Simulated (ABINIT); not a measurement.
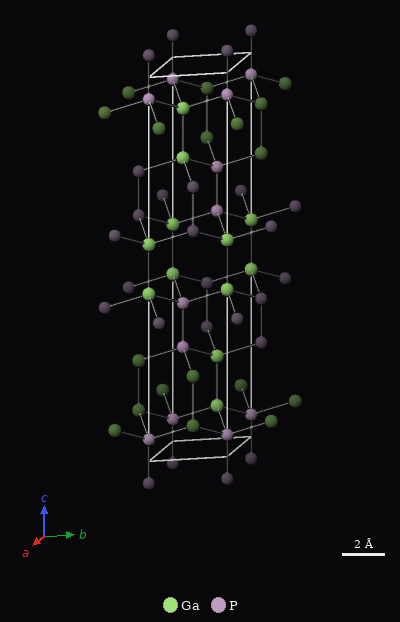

The structure as given in the input (ball-and-stick view of the cell 3 times as large as that of the calculation, set on its symmetry axes, seen slightly off an axis; neighbours outside the cell are drawn fainter). An atom can appear more than once, as a periodic image. Near neighbours in the periodic cell (some may lie outside the picture): Ga has 1 Ga at 2.49 Å and 3 P at 2.40 Å; P has 3 Ga at 2.40 Å and 1 P at 2.21 Å.

Run report: GaP, band-structure run (part 1 of 3)

- system: GaP (R-3m, 4 atoms in the cell)
- method: Kohn-Sham DFT of a periodic cell, r2SCAN, JTH PAW PBE v2.0, no spin polarisation (ABINIT 10.8.3)

The structure derives from a Materials Project entry.

The input
```
ndtset 2

pp_dirpath "./"
pseudos "Ga.GGA_PBE-JTH.xml, P.GGA_PBE-JTH.xml"

acell 6.8109516596 6.8109516596 6.8109516596 Angstrom
rprim
     0.2852780746     0.1647053732     0.9441867189
    -0.2852780746     0.1647053732     0.9441867189
     0.0000000000    -0.3294107463     0.9441867189
ntypat 2
znucl 31 15
natom 4
typat 1 1 2 2
xcart
     0.0000000000     0.0000000000    10.8930463359
     0.0000000000     0.0000000000     8.3993839650
     0.0000000000     0.0000000000    18.1852570184
     0.0000000000     0.0000000000     1.1071732825 Angstrom

ecut 24.0
pawecutdg 46.0

ixc -497498
usekden 1
pawxcdev 0

occopt 3
tsmear 0.00183747

nstep 100

iomode 3
prtwf 0
prteig 0
prtebands 0
enunit 1
prtden1 1
prtkden1 1

kptopt1 1
ngkpt1 7 7 7
nshiftk1 1
shiftk1 0.0 0.0 0.0
nband1 22
tolvrs1 1.0e-7

iscf2 -2
getden2 1
getkden2 1
nband2 28
nbdbuf2 4
tolwfr2 1.0e-11
kptopt2 -2
ndivsm2 8
prteig2 1
prtvol2 -3
kptbounds2
     0.0000000000     0.0000000000     0.0000000000
     0.5000000000     0.0000000000     0.0000000000
     0.5000000000     0.1869532309    -0.1869532309
```

Run on 1 thread of Arm Neoverse V1, 24 GiB of memory available, shared host.

Command:
```bash
abinit run.abi > log 2>&1
```

What the program printed
```
.Version 10.8.3 of ABINIT
 DATASET    1 : space group R-3 m (#166); Bravais hR (rhombohedral)
================================================================================
 Values of the parameters that define the memory need for DATASET  1.
     intxc =       0    ionmov =       0      iscf =      17    lmnmax =      18
     lnmax =       6     mgfft =      60  mpssoang =       3    mqgrid =    3001
     natom =       4  nloc_mem =       2    nspden =       1   nspinor =       1
    nsppol =       1      nsym =      12    n1xccc =       1    ntypat =       2
    occopt =       3   xclevel =       2
       mpw =        3203          nfft =      216000          nkpt =          44
 PAW method is used; the additional fine FFT grid is defined by:
   mgfftf=        80    nfftf =    512000
================================================================================
================================================================================

 DATASET    2 : space group R-3 m (#166); Bravais hR (rhombohedral)
================================================================================
 Values of the parameters that define the memory need for DATASET  2.
     intxc =       0    ionmov =       0      iscf =      -2    lmnmax =      18
     lnmax =       6     mgfft =      60  mpssoang =       3    mqgrid =    3001
     natom =       4  nloc_mem =       2    nspden =       1   nspinor =       1
    nsppol =       1      nsym =      12    n1xccc =       1    ntypat =       2
    occopt =       3   xclevel =       2
       mpw =        3199          nfft =      216000          nkpt =          22
 PAW method is used; the additional fine FFT grid is defined by:
   mgfftf=        80    nfftf =    512000
================================================================================
================================================================================

--------------------------------------------------------------------------------
------------- Echo of variables that govern the present computation ------------
--------------------------------------------------------------------------------
 -outvars: echo values of preprocessed input variables --------
            acell      1.2870833293E+01  1.2870833293E+01  1.2870833293E+01 Bohr
              amu      6.97230000E+01  3.09737620E+01
             ecut      2.40000000E+01 Hartree
           enunit           1
           getden1          0
           getden2          1
          getkden1          0
          getkden2          1
             iscf1         17
             iscf2         -2
              ixc     -497498
           jdtset        1    2
           kptopt1          1
           kptopt2         -2
         kptrlatt        7    0    0      0    7    0      0    0    7
          kptrlen1     5.14047316E+01
          kptrlen2     3.00000000E+01
            natom           4
            nband1         22
            nband2         28
           nbdbuf1          0
           nbdbuf2          4
           ndtset           2
           ndivsm1          0
           ndivsm2          8
            ngfft          60      60      60
          ngfftdg          80      80      80
             nkpt1         44
             nkpt2         22
            nstep         100
             nsym          12
           ntypat           2
           occopt           3
        pawecutdg      4.60000000E+01 Hartree
         pawxcdev           0
        prtebands           0
           prteig1          0
           prteig2          1
          prtkden           1
           prtvol1          0
           prtvol2         -3
            prtwf           0
            rprim      2.8527807460E-01  1.6470537320E-01  9.4418671890E-01
                      -2.8527807460E-01  1.6470537320E-01  9.4418671890E-01
                       0.0000000000E+00 -3.2941074630E-01  9.4418671890E-01
           shiftk1     0.00000000E+00  0.00000000E+00  0.00000000E+00
           shiftk2     5.00000000E-01  5.00000000E-01  5.00000000E-01
          spgroup         166
           tolvrs1     1.00000000E-07
           tolvrs2     0.00000000E+00
           tolwfr1     0.00000000E+00
           tolwfr2     1.00000000E-11
           tsmear      1.83747000E-03 Hartree
            typat      1  1  2  2
          usekden           1
           useylm           1
           xangst      2.0106553937E-17  4.4017682166E-11  1.0893046336E+01
                       4.8296223111E-17 -4.4017598174E-11  8.3993839650E+00
                      -7.2750704798E-16  3.0146020069E-10  1.8185257018E+01
                      -3.6971909737E-18 -3.0146015312E-10  1.1071732825E+00
            xcart      3.7995880278E-17  8.3181363990E-11  2.0584874252E+01
                       9.1266634595E-17 -8.3181205269E-11  1.5872535320E+01
                      -1.3747890753E-15  5.6967721717E-10  3.4365155294E+01
                      -6.9866783755E-18 -5.6967712727E-10  2.0922542778E+00
             xred      5.6462799997E-01  5.6462799997E-01  5.6462800012E-01
                       4.3537199997E-01  4.3537199997E-01  4.3537200012E-01
                       9.4261099999E-01  9.4261099999E-01  9.4261100014E-01
                       5.7388999950E-02  5.7388999950E-02  5.7389000101E-02
            znucl       31.00000   15.00000

================================================================================

 chkinp: Checking input parameters for consistency, jdtset=   1.

 chkinp: Checking input parameters for consistency, jdtset=   2.

================================================================================
== DATASET  1 ==================================================================

--- !DatasetInfo
iteration_state: {dtset: 1, }
dimensions: {natom: 4, nkpt: 44, mband: 22, nsppol: 1, nspinor: 1, nspden: 1, mpw: 3203, }
cutoff_energies: {ecut:  24.0, pawecutdg:  46.0, }
electrons: {nelect:   3.60000000E+01, charge:   0.00000000E+00, occopt:   3.00000000E+00, tsmear:   1.83747000E-03, }
meta: {optdriver: 0, ionmov: 0, optcell: 0, iscf: 17, paral_kgb: 0, }
...

 Real(R)+Recip(G) space primitive vectors, cartesian coordinates (Bohr,Bohr^-1):
 R(1)=  3.6717665  2.1198954 12.1524699  G(1)=  0.1361742  0.0786202  0.0274293
 R(2)= -3.6717665  2.1198954 12.1524699  G(2)= -0.1361742  0.0786202  0.0274293
 R(3)=  0.0000000 -4.2397908 12.1524699  G(3)=  0.0000000 -0.1572405  0.0274293
 Unit cell volume ucvol=  5.6755153E+02 bohr^3
 Angles (23,13,12)=  3.31509423E+01  3.31509423E+01  3.31509423E+01 degrees

 Coarse grid specifications (used for wave-functions):

 getcut: wavevector=  0.0000  0.0000  0.0000  ngfft=  60  60  60
         ecut(hartree)=     24.000   => boxcut(ratio)=   2.11392

 Fine grid specifications (used for densities):

 getcut: wavevector=  0.0000  0.0000  0.0000  ngfft=  80  80  80
         ecut(hartree)=     46.000   => boxcut(ratio)=   2.03652

--- Pseudopotential description ------------------------------------------------
- pspini: atom type   1  psp file is ./Ga.GGA_PBE-JTH.xml
 Pseudopotential format is: paw10
 basis_size (lnmax)=  6 (lmn_size= 18), orbitals=   0   0   1   1   2   2
 Spheres core radius: rc_sph= 2.10359248
 Shapefunction is BESSEL type: shapef(r,l)=aa(1,l)*jl(q(1,l)*r)+aa(2,l)*jl(q(2,l)*r)
 Radius for shape functions =  1.80829011
 Compensation charge density is not taken into account in XC energy/potential

- pspini: atom type   2  psp file is ./P.GGA_PBE-JTH.xml
 Pseudopotential format is: paw10
 basis_size (lnmax)=  4 (lmn_size=  8), orbitals=   0   0   1   1
 Spheres core radius: rc_sph= 1.60765221
 Shapefunction is SIN type: shapef(r)=[sin(pi*r/rshp)/(pi*r/rshp)]**2
 Radius for shape functions =  1.60765221
 Compensation charge density is not taken into account in XC energy/potential

   1.73248220E+03                                ecore*ucvol(ha*bohr**3)
--------------------------------------------------------------------------------

================================================================================

--- !BeginCycle
iteration_state: {dtset: 1, }
solver: {iscf: 17, nstep: 100, nline: 4, wfoptalg: 10, }
tolerances: {tolvrs: 1.00E-07, }
...

     iter   Etot(hartree)      deltaE(h)  residm     nres2
 ETOT  1  -153.57049695817    -1.536E+02 3.244E-01 1.532E+01
 ETOT  2  -153.60169691685    -3.120E-02 8.030E-03 3.605E+00
 ETOT  3  -153.60262595475    -9.290E-04 3.895E-03 1.590E-01
 ETOT  4  -153.60257377262     5.218E-05 1.464E-03 1.726E-02
 ETOT  5  -153.60259540561    -2.163E-05 8.604E-04 4.502E-03
 ETOT  6  -153.60260489032    -9.485E-06 1.232E-03 2.631E-04
 ETOT  7  -153.60260492889    -3.857E-08 5.810E-04 4.606E-05
 ETOT  8  -153.60260494755    -1.865E-08 4.561E-04 2.731E-06
 ETOT  9  -153.60260495301    -5.464E-09 1.209E-04 6.091E-07
 ETOT 10  -153.60260495307    -6.065E-11 1.128E-04 3.687E-08

 At SCF step   10       nres2   =  3.69E-08 < tolvrs=  1.00E-07 =>converged.

Result for kinetic energy density :

--------------------------------------------------------------------------------
 Total kinetic energy density [Ha/Bohr^3]
)     Maximum=    3.2312E-01  at reduced coord.    0.3625    0.5125    0.4000
)     Minimum=    1.2019E-03  at reduced coord.    0.1875    0.1875    0.1875
   Integrated=    1.4765E+01
--------------------------------------------------------------------------------

 Cartesian components of stress tensor (hartree/bohr^3)
  sigma(1 1)=  8.80216065E-05  sigma(3 2)= -1.92986453E-13
  sigma(2 2)=  8.80216063E-05  sigma(3 1)=  0.00000000E+00
  sigma(3 3)=  7.98752059E-05  sigma(2 1)=  0.00000000E+00

--- !ResultsGS
iteration_state: {dtset: 1, }
comment   : Summary of ground state results
lattice_vectors:
- [  3.6717665,   2.1198954,  12.1524699, ]
- [ -3.6717665,   2.1198954,  12.1524699, ]
- [  0.0000000,  -4.2397908,  12.1524699, ]
lattice_lengths: [  12.87083,   12.87083,   12.87083, ]
lattice_angles: [ 33.151,  33.151,  33.151, ] # degrees, (23, 13, 12)
lattice_volume:   5.6755153E+02
convergence: {deltae: -6.065E-11, res2:  3.687E-08, residm:  1.128E-04, diffor: null, }
etotal    :  -1.53602605E+02
entropy   :   0.00000000E+00
fermie    :   2.01552429E-01
cartesian_stress_tensor: # hartree/bohr^3
- [  8.80216065E-05,   0.00000000E+00,   0.00000000E+00, ]
- [  0.00000000E+00,   8.80216063E-05,  -1.92986453E-13, ]
- [  0.00000000E+00,  -1.92986453E-13,   7.98752059E-05, ]
pressure_GPa:  -2.5098E+00
xred      :
- [  5.6463E-01,   5.6463E-01,   5.6463E-01, Ga]
- [  4.3537E-01,   4.3537E-01,   4.3537E-01, Ga]
- [  9.4261E-01,   9.4261E-01,   9.4261E-01,  P]
- [  5.7389E-02,   5.7389E-02,   5.7389E-02,  P]
cartesian_forces: # hartree/bohr
- [ -3.38406448E-19,  -5.88860762E-19,  -1.32747528E-03, ]
- [  1.21566013E-19,   4.52476401E-19,   1.32747528E-03, ]
- [  9.46566430E-20,   1.13469549E-19,  -1.25197520E-03, ]
- [  1.22183791E-19,   2.29148123E-20,   1.25197520E-03, ]
force_length_stats: {min:   1.25197520E-03, max:   1.32747528E-03, mean:   1.28972524E-03, }
...

 Integrated electronic density in atomic spheres:
 ------------------------------------------------
 Atom  Sphere_radius  Integrated_density
    1        2.10359         11.06263251
    2        2.10359         11.06263251
    3        1.60765          1.55420893
    4        1.60765          1.55420893

================================================================================

 ----iterations are completed or convergence reached----

 Mean square residual over all n,k,spin=   32.964E-08; max=  11.281E-05
 reduced coordinates (array xred) for    4 atoms
       0.564627999968      0.564627999968      0.564628000120
       0.435371999967      0.435371999967      0.435372000119
       0.942610999986      0.942610999986      0.942611000138
       0.057388999950      0.057388999950      0.057389000101
 rms dE/dt=  1.5680E-02; max dE/dt=  1.6132E-02; dE/dt below (all hartree)
    1       0.016132103299      0.016132103299      0.016132103299
    2      -0.016132103299     -0.016132103299     -0.016132103299
    3       0.015214590930      0.015214590930      0.015214590930
    4      -0.015214590930     -0.015214590930     -0.015214590930

 cartesian coordinates (angstrom) at end:
    1      0.00000000000000     0.00000000004402    10.89304633590000
    2      0.00000000000000    -0.00000000004402     8.39938396500000
    3     -0.00000000000000     0.00000000030146    18.18525701840000
    4     -0.00000000000000    -0.00000000030146     1.10717328250000

 cartesian forces (hartree/bohr) at end:
    1     -0.00000000000000    -0.00000000000000    -0.00132747527778
    2      0.00000000000000     0.00000000000000     0.00132747527778
    3      0.00000000000000     0.00000000000000    -0.00125197520416
    4      0.00000000000000     0.00000000000000     0.00125197520416
 frms,max,avg= 7.4494211E-04 1.3274753E-03   0.000E+00  0.000E+00  0.000E+00 h/b

 cartesian forces (eV/Angstrom) at end:
    1     -0.00000000000000    -0.00000000000000    -0.06826152335341
    2      0.00000000000000     0.00000000000000     0.06826152335341
    3      0.00000000000000     0.00000000000000    -0.06437915347070
    4      0.00000000000000     0.00000000000000     0.06437915347070
 frms,max,avg= 3.8306464E-02 6.8261523E-02   0.000E+00  0.000E+00  0.000E+00 e/A
 length scales= 12.870833293441 12.870833293441 12.870833293441 bohr
              =  6.810951659600  6.810951659600  6.810951659600 angstroms
 Fermi (or HOMO) energy (eV) =   5.48452   Average Vxc (eV)=  -9.65083
 Eigenvalues (   eV  ) for nkpt=  44  k points:
 kpt#   1, nband= 22, wtk=  0.00292, kpt=  0.0000  0.0000  0.0000 (reduced coord)
 -10.26487  -10.13486  -10.13486  -10.11859  -10.11859  -10.05622  -10.05622   -9.92991
  -9.92991   -9.92646   -8.81117   -5.95159   -2.50604    3.00508    3.00508    4.65764
   4.89496    4.89496    6.39007    6.85546    7.94262    8.84297
 prteigrs : prtvol=0 or 1, do not print more k-points.
```

Timing: the r2SCAN band structure behind this (4 atoms in its input) took 21 min of wall time on one thread of Arm Neoverse V1. The machine was shared with other jobs, which can slow a run.
